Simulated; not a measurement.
## Bi$_{2}$Te$_{2}$S: band-structure calculation (part 1 of 2)

Bi$_{2}$Te$_{2}$S (R-3m, 5 atoms in the cell), computed with DFT, HSE06, plane waves, PAW, no spin polarisation (unnamed code).

The structure derives from an entry of the Crystallography Open Database. The geometry comes from this level: r2scan-rvv10 (a point of a series of strains). It belongs to a series of runs on one base structure; here: uniaxial_z strain -2.7%. Figures and captions count atoms from 1; the log counts them from 0 in places.

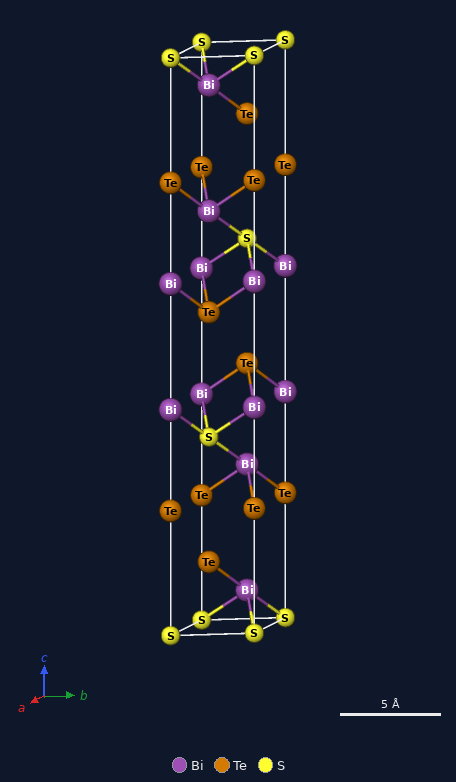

Figure 1. The input geometry (ball-and-stick view of the cell 3 times as large as that of the calculation, set on its symmetry axes, seen slightly off an axis).

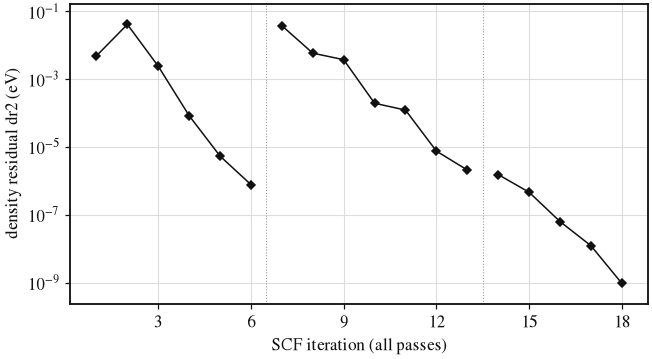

Figure 2. Convergence of the self-consistent field: density residual dr2 against the SCF iteration. The run starts with a semilocal functional; after that each stretch between dotted lines is one SCF of the hybrid functional between two exact rebuilds of the exchange operator by the outer loop. Early passes are stopped at a loose threshold. The passes take 6, 7 and 5 iterations.

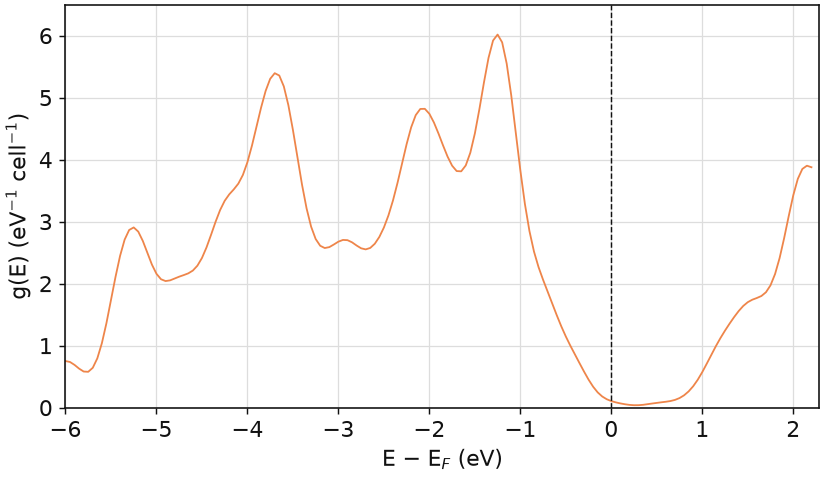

Figure 3. Density of states (the curve is built from the levels of the k mesh with Gaussians 0.4 eV wide, which also blur the band edges), with energies from the Fermi level. The curves stop near 2.2 eV above the Fermi level, where the computed bands end. Small ripples come from the finite k-point mesh.

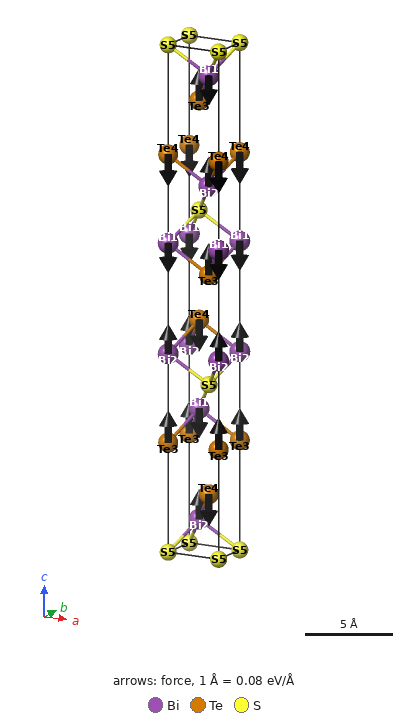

Figure 4. Forces on the atoms as black arrows (ball-and-stick view of the cell 3 times as large as that of the calculation, set on its symmetry axes, seen slightly off an axis; atoms are numbered from 1 in the order of the input). The largest act on Te3, Te4 (0.15 eV/Å); Bi1, Bi2 (0.14 eV/Å). The geometry is not a stationary point of this energy.

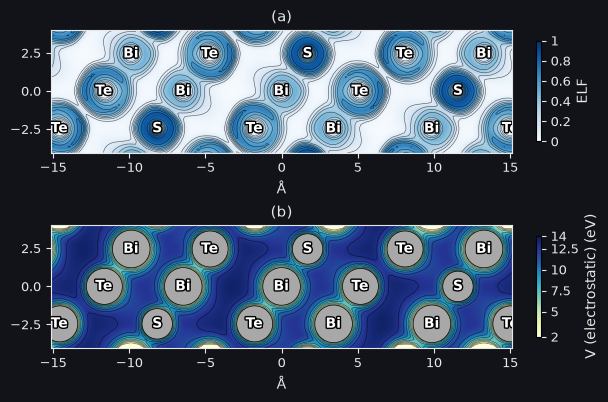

Figure 5. (a) electron localisation function; (b) electrostatic potential (local pseudopotential plus Hartree) felt by an electron on the (110) plane of the conventional cell. Grey discs, where drawn, cover atomic cores. Bi–S (2.99 Å): the ELF peaks at about 0.85 in the valence shell of S, 0.8 Å from its nucleus, and drops to about 0.25 between the two atoms. Bi–Te (3.03 Å): the ELF peaks at about 0.70 in the valence shell of Te, 1.3 Å from its nucleus, and drops to about 0.35 between the two atoms. The strong features right at Bi lie inside the PAW spheres (semicore, d or f shells) and say nothing about bonding. Outside the cores the potential energy rises away from the atoms and is highest about 2.8 Å from the nearest atoms; outside the discs it spans about 11 eV, and its zero is arbitrary. In a PAW calculation such maps are meaningful between the atoms, not at the nuclei.

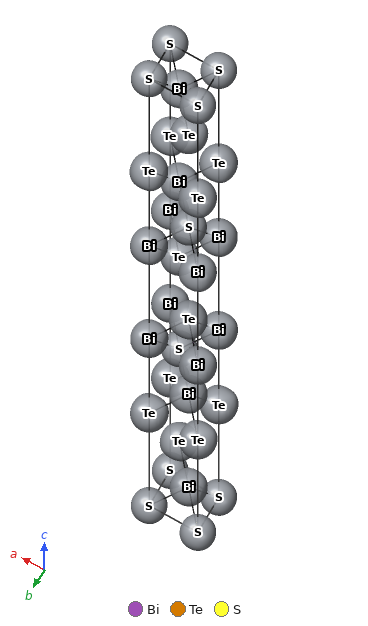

Figure 6. Isosurface of the valence charge density (pseudo) at 0.4 e/Å³ (grey), seen at an oblique angle. Sticks mark near contacts. The outline is the cell set on symmetry axes. At this value the density breaks into separate islands; it holds about 75 % of the electrons treated as valence (semicore included). It is pinched off along the Bi–S (2.99 Å) and Bi–Te (3.03 Å) contacts. On the grid the lowest density along these lines, outside the cores, is 0.23 e/Å³ (Bi–S, 2.99 Å) and 0.31 e/Å³ (Bi–Te, 3.03 Å).

These pictures come from the run below.

### The input
```yaml
crystal:
  lattice:
    - [2.1279060261, 1.228547117, 9.8704729851]
    - [-2.1279060261, 1.228547117, 9.8704729851]
    - [0.0, -2.457094234, 9.8704729851]
  atoms:
    - { symbol: Bi, position: [0.60901141, 0.60901141, 0.60901141] }
    - { symbol: Bi, position: [0.39098859, 0.39098859, 0.39098859] }
    - { symbol: Te, position: [0.2160722503, 0.2160722503, 0.2160722503] }
    - { symbol: Te, position: [0.7839277497, 0.7839277497, 0.7839277497] }
    - { symbol: S, position: [0.0, 0.0, 0.0] }
kpoints:
  mp_grid: { grid: [4, 4, 4] }
  band_path:
    path:
      - [0.0, 0.0, 0.0]
      - [0.5, 0.5, 0.5]
      - [0.8235535014, 0.1764464986, 0.5]
      - [0.5, -0.1764464986, 0.1764464986]
      - [0.5, 0.0, 0.0]
      - [0.3382232493, -0.3382232493, 0.0]
      - [0.6617767507, 0.0, 0.3382232493]
      - [0.5, 0.0, 0.5]
    npoints: 1
hamiltonian:
  xc: hse06
scf:
  occupations: { method: fixed }
  n_extra_bands: 5
output:
  forces: true
  stress: true
  eigenvalues: true
  write_density: true
  write_potential: true
  elf: true
  volumetric_format: npy
```

Command:
```bash
dft run input.yaml --threads 4 --pin off --max-ram 4608MiB --backend cpu --events-out ev --progress --plain --runs-dir out
```

### What the program printed
```
Warning: output.stress: scf.convergence.dr2_threshold = 1e-7 eV (the SCF's general default) is looser than the 5e-10 eV advised for a printed stress (1e-10 eV for each atom of the cell: 5). What an SCF threshold leaves in a stress goes as its square root, and in the free energy as the threshold itself, and one threshold admits the most on a small cell: of the crystals measured, under no hybrid functional and no lock of the moments, on runs that ended without the residual-converged pass, on stresses that held no estimate of that error, the worst erred by over 100 MPa in a component at 1e-7 eV an atom and by under 5 at 1e-10. Set scf.convergence.dr2_threshold to 5e-10 eV or tighter. The threshold is an SCF's pass mark: one that does not reach it within its budget of iterations ends unconverged, or closes short of it on a stop that the run arms, and scf.convergence.dr2_threshold's page says what that costs each kind of run
Warning: output.stress: scf.exx.energy_threshold = 1e-6 eV is looser than the 5e-8 eV advised for a stress under a hybrid functional (1e-8 eV for each atom of the cell: 5). Every SCF of the exchange loop can meet its threshold on dr2 while the loop round them stops early: no threshold on dr2 bounds what that leaves in the stress. Set scf.exx.energy_threshold to 5e-8 eV or tighter. The threshold is the loop's pass mark: a loop that does not reach it within its budget of cycles ends unconverged, and scf.exx.energy_threshold's page has the law
basis.fft_grid_basis auto: the FFT boxes are laid along the combinations [[1, -1, 0], [0, 1, 0], [0, -1, 1]] of the cell's own vectors, 4.256, 10.172 and 4.256 Å long. The dense box has 30×72×30 points. Along the cell's own vectors, as sized, it would have 72×72×72, 5.76 times as many. Of the 12 symmetry operations that the crystal satisfies within crystal.symmetry.tolerance (time reversal apart; of a slab, those that keep its plane) the dense box along the cell's own vectors carries 12, and the one as laid loses 8 of those. basis.fft_grid_basis: typed keeps the cell's own vectors: state it where this run's energies or levels are differenced outside the engine with another run's, or held beside a run that keeps those vectors. Those combinations have planes normal to reciprocal vector 3, as the cell's own vectors have. Each planar average written beside output.write_density, output.write_potential has a row for each plane of the box: 30. The volumetric files lie along those combinations, not along the cell's own vectors: a cube or XSF file states them, and fields.json those of NumPy files.
scf.n_extra_bands = 5 over 34 filled bands (N_el = 68.0): the run solves 39 bands
Engine: dft, x86_64-unknown-linux-gnu
Pseudopotentials: kind: paw
Pseudopotential: Bi, paw, valence charge 15, recommended cutoff 420 eV (normal), Bi.paw
Pseudopotential: Te, paw, valence charge 16, recommended cutoff 420 eV (normal), Te.paw
Pseudopotential: S, paw, valence charge 6, recommended cutoff 420 eV (normal), S.paw
Functional definition: HSE06
  parameter a = 0.25
  parameter omega = 0.11/bohr
  exchange = pbe_x - a*pbe_x_sr(omega) + a*exact_x_sr(omega)
  correlation = pbe_c
davidson cushion auto → on  (no smearing: the cushion is to keep the highest requested band from converging to the state above it; pin scf.eigensolver.cushion to override)
Crystal: 5 atoms, lattice volume = 154.822 Å³
Basis set: ecut = 420 eV, 3009 PW (Γ), FFT grids on a1−a2, a2, −a2+a3, exchange–correlation on 60×144×60 points (8 copies of the dense FFT grid, shifted against one another)
Bands: 39, of which v1, the nominal top of the filled ones, is band 34 counted from 1 (33 counted from 0)
Symmetry: 12 space group operations
Space group: R-3m (ITA 166), of the structure as read, at distance tolerance 5.4e-5 Å
k-points: 13 of 64
Non-local potential: Bi, projectors of the file, l = 0: 2, l = 1: 2, l = 2: 2, l = 3: 2
Non-local potential: Te, projectors of the file, l = 0: 2, l = 1: 2, l = 2: 2, l = 3: 2
Non-local potential: S, projectors of the file, l = 0: 2, l = 1: 2, l = 2: 2
PAW form: soft (Blöchl's): semilocal exchange-correlation on the pseudo side does not see the compensation charge
PAW frozen core: Bi, regenerated for the run's functional, and the local potential with it (the file was generated under x = pbe(κ = 0.804, μ = 0.2195149727645171), c = pbe(β = 0.06672455060314922))
PAW frozen core: Te, regenerated for the run's functional, and the local potential with it (the file was generated under x = pbe(κ = 0.804, μ = 0.2195149727645171), c = pbe(β = 0.06672455060314922))
PAW frozen core: S, regenerated for the run's functional, and the local potential with it (the file was generated under x = pbe(κ = 0.804, μ = 0.2195149727645171), c = pbe(β = 0.06672455060314922))
PAW one-centre angular grid: Bi, 590 points (default); XC on 64 Gauss nodes
PAW one-centre angular grid: Te, 590 points (default); XC on 64 Gauss nodes
PAW one-centre angular grid: S, 110 points (default); XC on 64 Gauss nodes
Initial density: superposition of atomic densities (neutral atoms: chi_scale 0, normalization atom), corrected by the library's trained network
Initial wavefunctions: pseudopotential atomic-orbital guess
Functional: x = pbe(κ = 0.804, μ = 0.2195149727645171), c = pbe(β = 0.06672455060314922), warm-up for x = pbe(κ = 0.804, μ = 0.2195149727645171) + 0.25 (exact − pbe) at short range (hse, ω = 0.20786987370883472 Å⁻¹), c = pbe(β = 0.06672455060314922); HSE06 as pw.x's `hse` composes it (authors' and Libxc's form: `xc: wpbeh`)
SCF iter   1: F=—  HF=-39656.466840 eV  |F-HF|=—  |Δ(HF+E_count)|=         —  Δρ=1.15e-3  dr2=4.85e-3  ethr=1.77e-3  ⟨swp⟩=7.1  Hψ=2091  notcnv=0
preconditioner: auto → none  [insulator: Δε(μ)=0.152 eV  Ē_g=7.949 eV  n_scr=36 (ndim 8)  ℏωp=15.8 eV  f_vac=0.014]
SCF iter   2: F=—  HF=-39656.474282 eV  |F-HF|=—  |Δ(HF+E_count)|=   7.44e-3  Δρ=1.66e-3  dr2=4.11e-2  ethr=7.14e-6  ⟨swp⟩=5.4  Hψ=1951  notcnv=0
SCF iter   3: F=—  HF=-39656.470256 eV  |F-HF|=—  |Δ(HF+E_count)|=   4.03e-3  Δρ=5.50e-4  dr2=2.39e-3  ethr=7.14e-6  ⟨swp⟩=4.2  Hψ=1328  notcnv=0
iter 4 solved again at ethr=1.11e-7 eV; its pass at ethr=3.51e-6 eV (dr2=7.54e-5 eV) is discarded
SCF iter   4: F=—  HF=-39656.470203 eV  |F-HF|=—  |Δ(HF+E_count)|=   5.26e-5  Δρ=2.49e-4  dr2=8.32e-5  ethr=1.11e-7  ⟨swp⟩=3.9  Hψ=2535  notcnv=0
SCF iter   5: F=—  HF=-39656.470292 eV  |F-HF|=—  |Δ(HF+E_count)|=   8.91e-5  Δρ=6.83e-5  dr2=5.35e-6  ethr=1.11e-7  ⟨swp⟩=3.2  Hψ=1366  notcnv=0
SCF iter   6: F=-39656.470300 eV  HF=-39656.470299 eV  |F-HF|=8.21e-7  |Δ(HF+E_count)|=   6.49e-6  Δρ=2.61e-5  dr2=7.71e-7  ethr=7.87e-9  ⟨swp⟩=3.7  Hψ=1352  notcnv=0
SCF 1 stopped early in 6 iterations: F = -39656.470300 eV  dr2 = 7.71e-7
  greatest PAW one-centre occupation: 0.998 electrons in one spin orbital (limit 2), on the Te atom at site 3 (counted from 0), in its partial waves of l = 2
Initial density: handed on by an earlier stage of this run
Initial wavefunctions: those handed on with the density
Functional: x = pbe(κ = 0.804, μ = 0.2195149727645171) + 0.25 (exact − pbe) at short range (hse, ω = 0.20786987370883472 Å⁻¹), c = pbe(β = 0.06672455060314922); HSE06 as pw.x's `hse` composes it (authors' and Libxc's form: `xc: wpbeh`)
Exchange kernel: α = 0.2500, screened, ω = 0.2079 Å⁻¹, Wigner–Seitz truncation, v(0) = 1040.0884 eV·Å³, q-mesh 4×4×4, nearest image of the exchange supercell L = 17.02 Å, pair-density grid 25×72×25, without the augmentation charges, whose exchange is taken in its separable form by FFT convolution over the k-point mesh (the finest that the files' search goes to), smooth part of the exact exchange by density-matrix convolution
Frozen-core exchange: fock
```

The HSE06 single point behind this (5 atoms in its input) took 6.8 min of wall time on 4 threads of Intel Xeon at 2.5 GHz (Skylake/Cascade Lake), with a peak memory of 3.1 GiB. The host was shared, and the unnamed code was a development build.
